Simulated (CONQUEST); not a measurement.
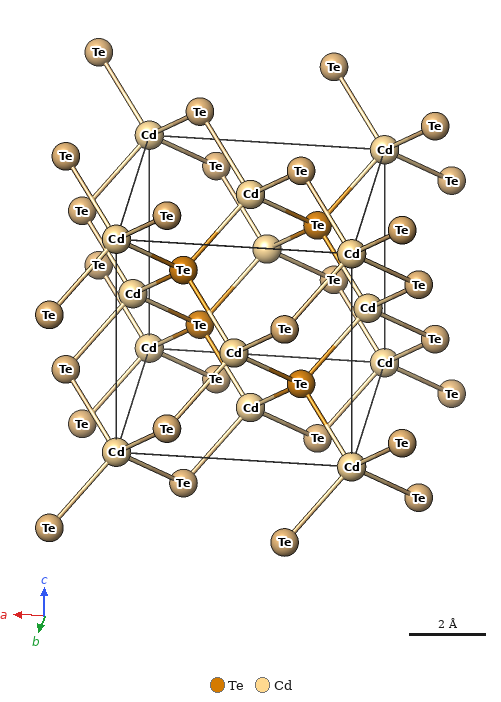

Fig. 1: The structure (ball-and-stick view of the cell 2 times as large as that of the calculation, set on its symmetry axes, seen at an oblique angle; neighbours outside the cell are drawn fainter). Near neighbours in the crystal (not all of them lie inside the picture): Te has 4 Cd at 2.74 Å; Cd has 4 Te at 2.74 Å.

## Single-point calculation at one volume of an equation of state of CdTe

System: CdTe (4 atoms in the cell).
Method: Kohn-Sham DFT of a periodic cell, PBE, PseudoDojo NC PBE, no spin polarisation (CONQUEST 1.3).

The structure derives from an entry of the Crystallography Open Database. It belongs to a series of runs on one base structure; here: volume scaled by 0.96.

The program's output:
```
Simulation cell dimensions:     8.4495 a0 x     8.4495 a0 x    11.9494 a0

      Atomic coordinates (a0)
         Atom         X         Y         Z  Species
            1    0.0000    4.2248    2.9874        1
            2    4.2248    0.0000    8.9621        1
            3    0.0000    0.0000    0.0000        2
            4    4.2248    4.2248    5.9747        2

         Monkhorst-Pack mesh:   6 x   6 x   4 gamma-centred
        This calculation includes non-local pseudopotentials,
         with a maximum core radius of      6.95226475

    Job title: CdTe
    Job to be run: static calculation

    Ground state search:
      Support functions represented with PAO basis
      1:1 PAO to SF mapping
      Non-spin-polarised electrons
      Solving for the K matrix using diagonalisation
      Using Fermi-Dirac smearing

    Integration grid size:     48 x   48 x   60

    Integration grid spacing:  0.176 a0 x 0.176 a0 x 0.199 a0

    Number of species:  2
    --------------------------------------------------------
    |   #  mass (au)  Charge (e)  SF Rad (a0)  NSF  Label  |
    --------------------------------------------------------
    |   1    127.600      16.000        7.170    9  Te     |
    |   2    112.410      20.000        6.971   10  Cd     |
    --------------------------------------------------------
          SCF tolerance:                 0.00000100
          SCF iterations:               100

    The functional used will be GGA PBE96

           radial cut-off to be used is taken to be max PAO cut-off radius for this species:    6.952265

           greatest ang. mom. for making density from PAOs:  2

           radial cut-off to be used is taken to be max PAO cut-off radius for this species:    6.684721

           greatest ang. mom. for making density from PAOs:  2
    Minimum blocs/proc is     2160. Maximum blocs/proc is     2160
    set_atom_dens: In set_atomic_density, electrons :      72.000000000000
 matrix_size & matrix_size_padH =           38          38

    Screened ion int: energy:    -446.504416009812 Ha

    new_SC_potl: Starting.  Tolerance:  0.10000E-05

    PulayMixSC: Starting Pulay mixing, A_up =  0.500 A_dn =  0.500
    PulayMixSC: Spin non-polarised calculation.
          Harris-Foulkes Energy            :      -560.269250155539225 Ha
          (TS=0 as O(N) or entropic contribution is negligible)
          DFT Total Energy                 :      -560.178241286975890 Ha
          Total number of electrons        :        71.999999999999233
    PulayMixSC: Pulay iteration     1 residual:              0.14998E-02
          Harris-Foulkes Energy            :      -560.208493656401174 Ha
          GroundState Energy (E-(1/2)TS)   :      -560.208493667281459 Ha
          Free Energy (E-TS)               :      -560.208493678161744 Ha
          DFT Total Energy                 :      -560.198455384498857 Ha
          Total number of electrons        :        72.000023886372944
    PulayMixSC: Pulay iteration     2 residual:              0.52492E-03
          Harris-Foulkes Energy            :      -560.200897770020674 Ha
          GroundState Energy (E-(1/2)TS)   :      -560.200898269450704 Ha
          Free Energy (E-TS)               :      -560.200898768880734 Ha
          DFT Total Energy                 :      -560.200878348860101 Ha
          Total number of electrons        :        72.000042292928924
    PulayMixSC: Pulay iteration     3 residual:              0.43937E-04
          Harris-Foulkes Energy            :      -560.200879710778395 Ha
          GroundState Energy (E-(1/2)TS)   :      -560.200880200425331 Ha
          Free Energy (E-TS)               :      -560.200880690072154 Ha
          DFT Total Energy                 :      -560.200879331867213 Ha
          Total number of electrons        :        72.000046191819720
    PulayMixSC: Pulay iteration     4 residual:              0.29701E-05
          Harris-Foulkes Energy            :      -560.200879306383172 Ha
          GroundState Energy (E-(1/2)TS)   :      -560.200879788600446 Ha
          Free Energy (E-TS)               :      -560.200880270817834 Ha
          DFT Total Energy                 :      -560.200879306109755 Ha
          Total number of electrons        :        72.000046310388299
    PulayMixSC: Pulay iteration     5 residual:              0.20093E-06
    PulayMixSC: Reached SCF tolerance of  0.20093E-06 after      5 iterations
      | Number of electrons      =        72.000046
      |* band energy as 2Tr[K.H] =       -88.444518702847063 Ha
      |  screened ion-ion energy =      -446.504416009812473 Ha
      |  Ha correction           =         0.070447307538551 Ha
      |  XC correction           =       -25.322385967931442 Ha
      | GS Energy as E-(1/2)TS   =      -560.200879788600446 Ha
      | Free Energy as E-TS      =      -560.200880270817834 Ha
      |* Harris-Foulkes energy   =      -560.200879306383172 Ha
      |* DFT total energy        =      -560.200879306109755 Ha
      |  estimated accuracy      =        -0.000000000273417 Ha

    force: Forces on atoms (Ha/a0)
    force:  Atom   X              Y              Z
    force:     1  -0.0000000000   0.0000000000   0.0000000000
    force:     2  -0.0000000000  -0.0000000000   0.0000000000
    force:     3  -0.0000000000  -0.0000000000  -0.0000000000
    force:     4   0.0000000000   0.0000000000  -0.0000000000

    force: Maximum force :        0.00000000(Ha/a0) on atom         1 in z direction
    force: Force Residual:        0.00000000 Ha/a0
    force: Total stress:        -13.33021081     0.00000000     0.00000000 GPa
                            -0.00000000   -13.33021081     0.00000000
                             0.00000000     0.00000000   -13.22149008
    force: Average pressure:     13.29397057 GPa

    force: Finished force
    get_E_and_F: Change in energy during last step of electronic optimisation:  0.40440E-06

    BIBLIOGRAPHY: Please consider citing the following references in the conquest.bib file

    CONQUEST:         Bowler2002pt, Miyazaki2004, Nakata2020
    Basis:            Bowler2019
    DM:               Bowler:2006xr
    Pseudopotentials: Hamann2013, Bowler2019
    XC functional:    Perdew1996
```

File coords.dat:
```
    8.4495252809     0.0000000000     0.0000000000
    0.0000000000     8.4495252809     0.0000000000
    0.0000000000     0.0000000000    11.9494332490
4
  0.0000000000   0.5000000000   0.2500000000 1 T T T
  0.5000000000   0.0000000000   0.7500000000 1 T T T
  0.0000000000   0.0000000000   0.0000000000 2 T T T
  0.5000000000   0.5000000000   0.5000000000 2 T T T
```

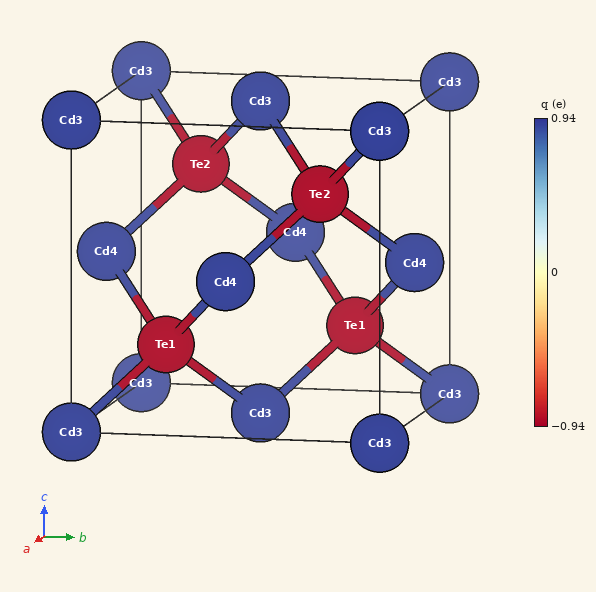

Fig. 2: Mulliken charges, as the colour of each atom (ball-and-stick view of the cell 2 times as large as that of the calculation, set on its symmetry axes, seen slightly off an axis; atoms are numbered from 1 in the order of the input). By element: Te −0.90 and Cd +0.90 e.

The run was set up as follows.

Input file:
```
IO.Title CdTe
IO.Coordinates coords.dat
IO.FractionalAtomicCoords T
IO.Iprint 2
IO.Iprint_init 1
General.NumberOfSpecies 2
General.PseudopotentialType hamann
AtomMove.TypeOfRun static
AtomMove.FullStress T
Grid.PointsAlongX 48
Grid.PointsAlongY 48
Grid.PointsAlongZ 60
DM.SolutionMethod diagon
Diag.MPMesh T
Diag.GammaCentred T
Diag.MPMeshX 6
Diag.MPMeshY 6
Diag.MPMeshZ 4
Diag.kT 0.00183747
minE.SCTolerance 1e-6
SC.MaxIters 100
IO.AtomChargeOutput T
%block ChemicalSpeciesLabel
1 127.600 Te
2 112.410 Cd
%endblock
```

Launched with:
```bash
Conquest
```

Results in brief:

| quantity | value |
| --- | --- |
| outcome | converged |
| space group (tolerance 0.01 Å) | F-43m (216) |
| electrons treated | 72 |
| free energy | −15243.8425 eV |
| Fermi energy | −3.052 eV |
| gap on the k-point mesh | 0.67 eV |
| pressure | 13.29 GPa |
| largest force (length of the vector) | under 0.001 eV/Å |
| hardware | 1 thread of AMD EPYC (Zen 3), 24 GiB of memory available, shared host |
| wall time | 15 s |
| peak memory | 0.38 GiB |

Notes:

Points of doubt noted for this run: small atomic basis. The cell is under a pressure of 13.3 GPa at this level, so it is not at its volume of zero pressure.
